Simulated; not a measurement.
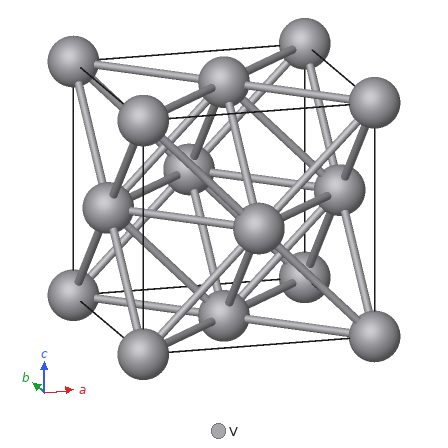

System: V, space group Fm-3m (No. 225). The picture shows the conventional cell.

Starting cell:
```
V
1.0
     0.00000    1.89500    1.89500
     1.89500    0.00000    1.89500
     1.89500    1.89500    0.00000
V
1
Direct
  0.00000 0.00000 0.00000
```

Method: periodic Kohn-Sham DFT of a crystal at fixed atoms, scaled to the stated factor times the given cell; pressure positive in compression. Level: PBE, collinear spin. The state reached is without moments.

- method: frozen-core PAW
- relativity: scalar
- k mesh: 15×15×15
- occupations: Fermi–Dirac
- smearing width: 0.08 eV
- wave cutoff: 420 eV
- PAW set: soft_2

V(given) is 13.61 Å³/atom.

What does the calculation give for the pressure against V/V(given)? The V/V(given) takes the values 0.96, 0.98, 1.00, 1.02, 1.04.

The pressure falls from 12.4 GPa at V/V(given) 0.96 to −3.0 GPa at 1.04, and changes sign near 1.02. The volume at zero pressure from a fit of the pressures is 13.9 Å³/atom. The bulk modulus from that fit is 176 GPa.

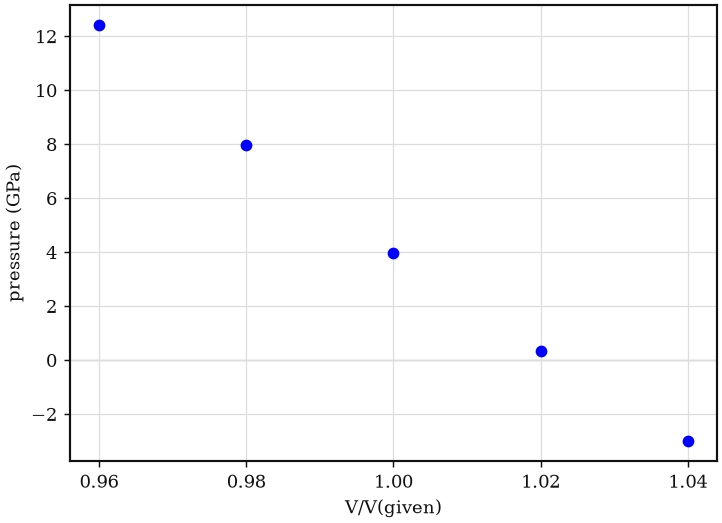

Time and hardware: 5 timed runs behind this took 3.8 to 7.4 s of wall time each (median 3.9 s), on one thread (processor not recorded). The program was a development build.
